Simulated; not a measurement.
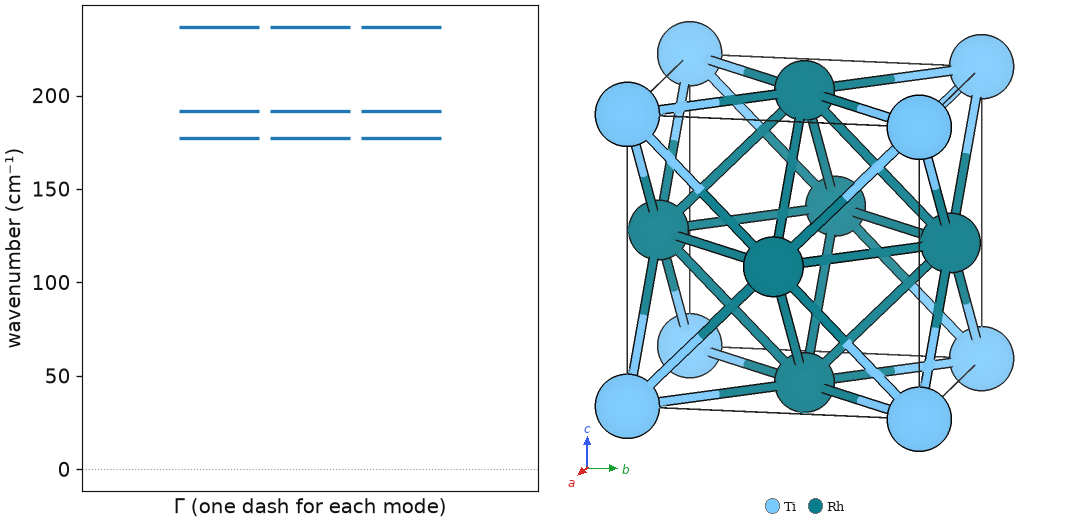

The plot gives the computed zone-centre optical phonon frequencies (the three acoustic modes are left out) for TiRh₃, space group Pm-3m (No. 221). The conventional cell is drawn beside the plot.

Starting cell:
```
CELL_PARAMETERS angstrom
3.77873 0.00000 0.00000
0.00000 3.77873 0.00000
0.00000 0.00000 3.77873
ATOMIC_POSITIONS crystal
Ti 0.00000 0.00000 0.00000
Rh 0.00000 0.50000 0.50000
Rh 0.50000 0.00000 0.50000
Rh 0.50000 0.50000 0.00000
```

Calculation: harmonic phonon frequencies at the zone centre with atoms at rest in the given cell, without the long-range term of polar modes, the three translations left out, imaginary frequencies are negative; plane waves with PAW datasets, Γ-centred k mesh. Level: PBEsol, no spin polarisation.

- wave cutoff: 420 eV
- k mesh: 12×12×12
- occupations: Fermi–Dirac
- smearing width: 0.15 eV
- pressure: 5 GPa
- phonon method: linear response

### Is the structure dynamically stable by these modes?

No frequency is imaginary, so the structure is stable to these displacements (zone-boundary modes weren't tested here).

### Where does the highest mode lie?

The highest mode lies at 236.7 cm⁻¹.

Note: metal sensitive to the k mesh.

The computed values:

| frequency (cm⁻¹) |
| --- |
| 177.2 |
| 177.2 |
| 177.2 |
| 191.9 |
| 191.9 |
| 191.9 |
| 236.7 |
| 236.7 |
| 236.7 |

Time and hardware: the PBEsol phonon run behind this took 6.7 min on one thread of Arm Neoverse V1, with a peak memory of 2.1 GiB. The command was `dft run input.yaml --threads 1 --pin off --max-ram 3072MiB --backend cpu --events-out ev --progress --plain --runs-dir out`. The host was shared, and the program was a development build.
